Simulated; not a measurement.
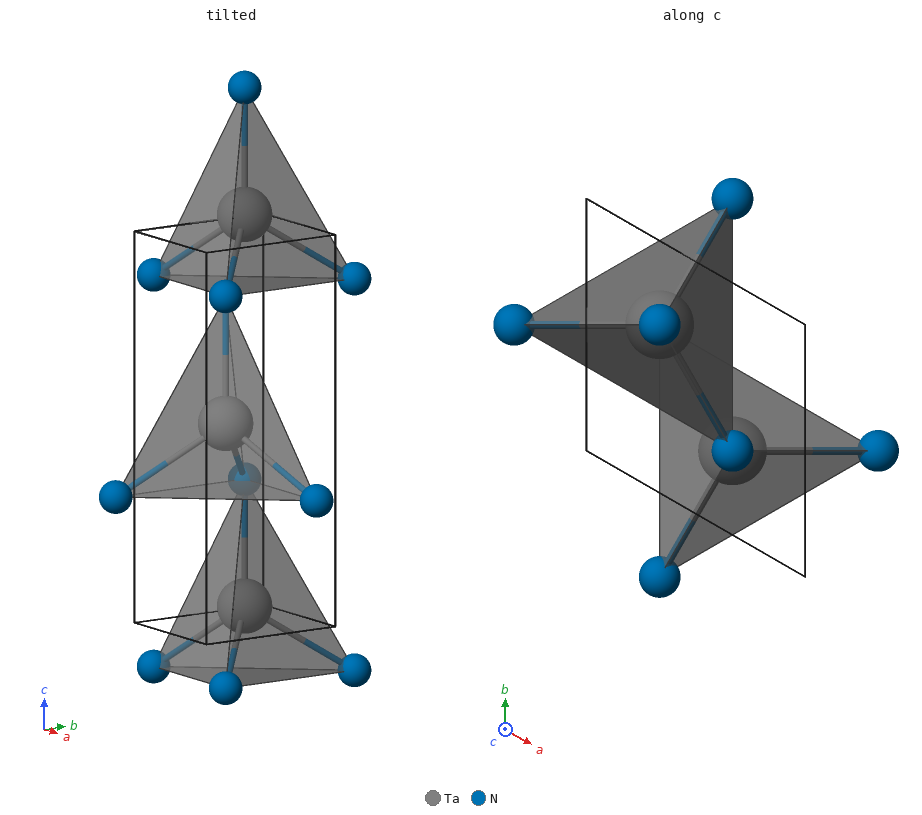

We look at a polyhedral model of the crystal slightly off an axis and along the c axis. Lines trace the edges of the conventional unit cell. Some neighbours outside the box are added.

TaN, space group P6_3mc (No. 186), a = 3.152 Å, b = 3.152 Å, c = 6.105 Å, α = 90.00°, β = 90.00°, γ = 120.00°. It goes back to a structure as deposited in the Crystallography Open Database. Earlier steps of the study may have refined or changed the cell and positions. The program was used for an electronic-structure calculation on it.

This one geometry was computed with an electronic-structure code (DFT, plane waves, PAW) at four levels of theory: LDA, PBE, r2SCAN and PBE with spin-orbit coupling.

Which level gives the highest pressure at this volume, and what does that say about its equilibrium volume?

Answer. Highest: PBE (0.0 GPa) and PBE with spin-orbit coupling (-0.3 GPa), which points to the largest equilibrium volume. Lowest, with the smallest volume: LDA (-12.1 GPa). Levels within 0.5 GPa of each other can't be told apart.

How does the band gap change with the level of theory?

Answer. All levels give a metal.

Collect the results in a table.

Answer.
| level | cutoff (eV) | k-mesh of the run's cell | gap (eV) | pressure (GPa) |
| --- | --- | --- | --- | --- |
| LDA | 420 | 18×18×8 | metal | -12.1 |
| PBE | 420 | 18×18×8 | metal | 0.0 |
| r2SCAN | 500 | 18×18×8 | metal | -3.6 |
| PBE with spin-orbit coupling | 420 | 18×18×8 | metal | -0.3 |

Gaps are taken on the k-mesh, the band path or extra points of each run.

Wall time of the runs with 4 atoms in the input: PBE single point with spin-orbit coupling, 42 s; PBE single point, 55 s; LDA single point, 57 s; r2SCAN single point, 74 s. They ran on one thread of AMD EPYC 9R45 (Zen 5). Launch command: `dft run input.yaml --threads 1 --pin off --max-ram 2560MiB --backend cpu --events-out ev --progress --plain --runs-dir out`. This isn't a like-for-like benchmark. The hosts were shared, and the program was a development build.
